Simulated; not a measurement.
Input file:

```
crystal:
  lattice:
    - [3.456, 0.0, 0.0]
    - [-1.728, 2.9929837955, 0.0]
    - [0.0, 0.0, 5.525]
  atoms:
    - { symbol: Tl, position: [0.6666666667, 0.3333333333, 0.75] }
    - { symbol: Tl, position: [0.3333333333, 0.6666666667, 0.25] }
hamiltonian:
  xc: pbe
  pseudopotentials: { kind: paw }
kpoints:
  mp_grid: { grid: [9, 9, 5] }
scf:
  occupations: { method: fermi_dirac, width: 0.05 }
output:
  forces: true
  stress: true
  eigenvalues: true
  write_density: true
  write_potential: true
  elf: true
  volumetric_format: npy
```

Run with:

```sh
dft run input.yaml --threads 1 --pin off --max-ram 2560MiB --backend cpu --events-out ev --progress --plain --runs-dir out
```

Below, planes, directions and counts refer to the conventional cell (a = 3.46 Å, b = 3.46 Å, c = 5.53 Å, α = 90.00°, β = 90.00°, γ = 120.00°).

Space group P6₃/mmc; computed pressure about 3 GPa in this cell.

These are results of an electronic-structure code, Kohn-Sham DFT of a periodic cell, PBE, built-in PAW, not measurements.

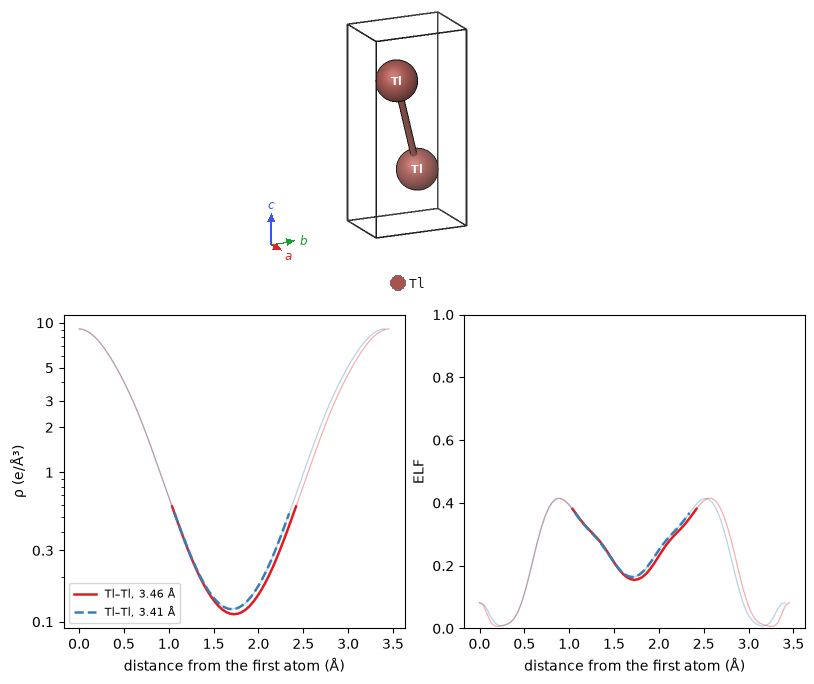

Tl. Valence charge density (pseudo) and electron localisation function along straight lines between neighbouring atoms. Thin, pale parts lie inside the atomic spheres. The structure is drawn too.

In a PAW calculation such maps are meaningful between the atoms, not at the nuclei.

**Compare the contacts.**

Tl–Tl (3.46 Å): ρ is about 0.11 e/Å³ halfway; the ELF is about 0.15 at the midpoint; no localised pair shows between them.
Tl–Tl (3.41 Å): ρ at the midpoint is about 0.12 e/Å³; the ELF is about 0.15 at the midpoint; no shared electron pair shows on this line.

Timing: a run of the PBE single point behind this (2 atoms in its input) took 1.8 s of wall time on one thread of Intel Xeon at 2.3 GHz, with a peak memory of 0.34 GiB. The host was shared, and the program was a development build.
